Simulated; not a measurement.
**Ti3Al: densities and their changes**

Space group Fm-3m; spin-polarised. Net moment 1.9 μB in the 4-atom cell of the calculation; not all magnetic orders were tried. The cell comes from a database of computed structures, not from a measurement.

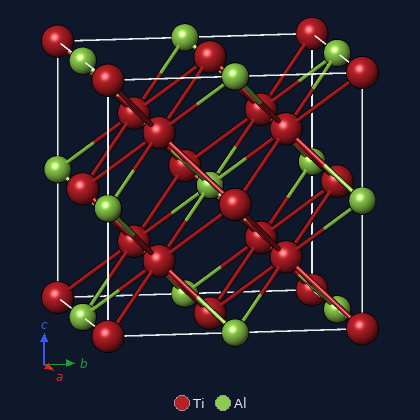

The conventional cell.

```xyz
16
Lattice="6.4636 0.0000 0.0000 0.0000 6.4636 0.0000 0.0000 0.0000 6.4636" Properties=species:S:1:pos:R:3 pbc="T T T"
Ti    4.8477    1.6159    1.6159
Ti    1.6159    4.8477    1.6159
Ti    1.6159    1.6159    4.8477
Ti    4.8477    4.8477    4.8477
Ti    1.6159    1.6159    1.6159
Ti    4.8477    4.8477    1.6159
Ti    4.8477    1.6159    4.8477
Ti    1.6159    4.8477    4.8477
Ti    0.0000    0.0000    0.0000
Ti    3.2318    3.2318    0.0000
Ti    3.2318    0.0000    3.2318
Ti    0.0000    3.2318    3.2318
Al    3.2318    0.0000    0.0000
Al    0.0000    3.2318    0.0000
Al    0.0000    0.0000    3.2318
Al    3.2318    3.2318    3.2318
```

Level of theory: DFT PBE, scalar-relativistic, plane waves, PAW.

Core electrons are frozen (PAW), so the maps are meaningful between the atoms, not at the nuclei.

### 1. Bonding charge

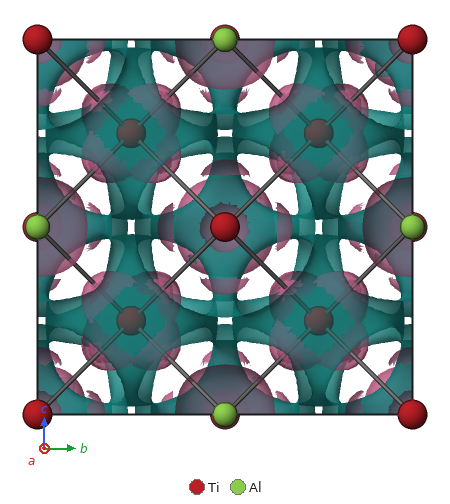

*Bonding charge density, ρ(crystal) − Σ ρ(neutral atoms): teal surfaces at +0.02 and pink ones at −0.02 e/Å³, in the conventional cell seen along the a axis (the regions close to the nuclei are left out). Cores are masked to 1.0 Å (Ti) and 0.8 Å (Al).*

**What does the deformation density say about the bonding?**

Ti–Ti (2.80 Å): Δρ is +0.006 e/Å³ at the midpoint. Al–Ti (2.80 Å): Δρ is about zero at the midpoint. Over the whole cell, outside the masked cores, the largest gain, 0.03 e/Å³, lies 1.6 Å from an aluminium nucleus and 1.8 Å from a titanium one, and the largest loss lies at the edge of the masked core of Ti. In all about 0.15 e an atom is rearranged against the free atoms.

### 2. States by energy

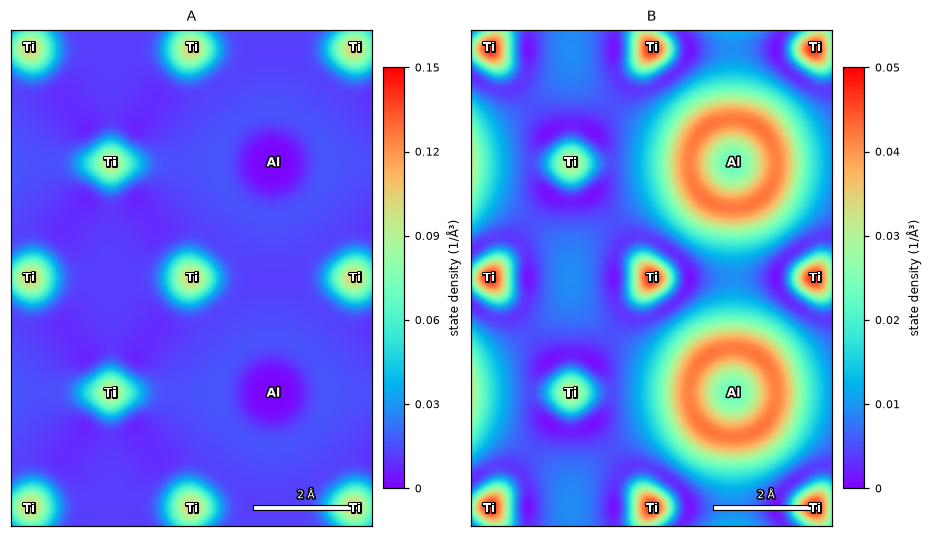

Ti3Al: densities of the states in two energy windows, on the (110) plane of the conventional cell.

**Match the panels to the energy ranges (zero at the Fermi level): −7.6 to −5.0 eV and −2.8 to −1.4 eV.**

Panel A: −2.8 to −1.4 eV, the middle third of the occupied valence band, mainly Ti 3d (55 %), Al 3p (30 %) and Ti 4s (15 %).
Panel B: −7.6 to −5.0 eV, a separate group of bands, mainly Al 3s (45 %), Ti 4s (40 %) and Ti 3d (15 %).
The characters are Löwdin shares on a minimal set of atomic orbitals. At the bottom of an sp band the diffuse p orbitals of such a set take a share of s-like charge between the atoms, so the p share there is overstated.

### 3. Change of volume

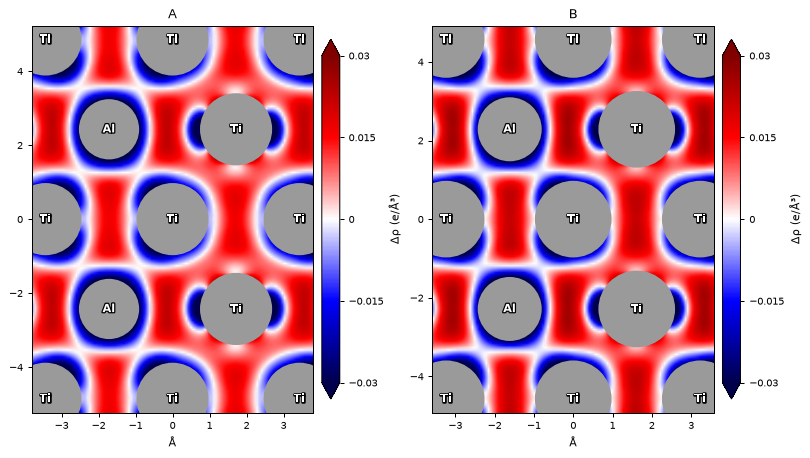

Ti3Al: deformation density on the (110) plane of the conventional cell at two volumes, with the same fractional coordinates and one colour scale. Grey discs cover the cores.

**Which panel is the larger cell, by how much, and what changes?**

A is the larger cell: A has 120 % of the volume of B. From B to A, Ti–Ti goes from 2.80 to 2.97 Å, and Δρ at its midpoint from +0.006 to +0.008 e/Å³. From B to A, Al–Ti goes from 2.80 to 2.97 Å, and Δρ at its midpoint from −0.003 to 0.000 e/Å³. The pressure is 0 GPa in B and −14 GPa in A. The rearranged charge is 0.15 e an atom in B and 0.16 e in A. The net moment is 1.92 μB a cell in B and 2.54 μB in A.

### 4. Moving an atom

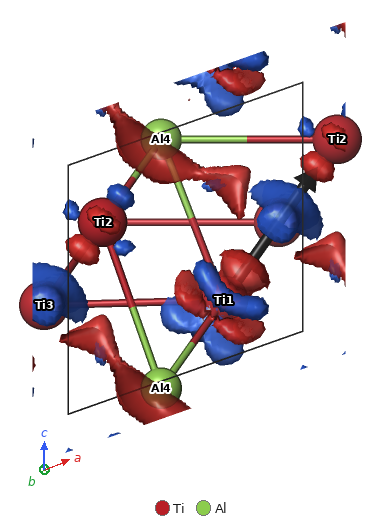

Ti1 was moved by 0.10 Å along [1 −1 1] in the axes of the cell drawn (arrow, not to scale). Change of the density less the rigid motion of the neutral atom's own density: blue surfaces at +0.006 and red ones at −0.006 e/Å³, in the cell of the calculation (origin moved) seen along the b axis.

**How do the electrons respond beyond following the atom?**

About 0.10 e is rearranged in the cell. Outside the cores the largest gain lies at the edge of the masked core of Ti, and the largest loss, 0.008 e/Å³, lies 1.2 Å from a titanium nucleus.

**What restoring force does the calculation give for this move?**

The force on it changes by 0.59 eV/Å along the move, against it: a stiffness of about 5.9 eV/Å² for this sublattice shift.

### 5. Putting it together

The two pressures give a mean stiffness −ΔP/Δln V of about 76 GPa over this range, with the atoms held at their fractional positions.

Cost: 4 timed runs behind this (inputs of 4 atoms) needed 5.7 to 77 s of wall time each, on 2 threads of Intel Xeon Platinum 8259CL (Skylake/Cascade Lake). Launch command: `dft run input.yaml --threads 2 --pin off --max-ram 4096MiB --backend cpu --events-out ev --progress --plain --runs-dir out`. The hosts were shared with other jobs. The program was a development build.
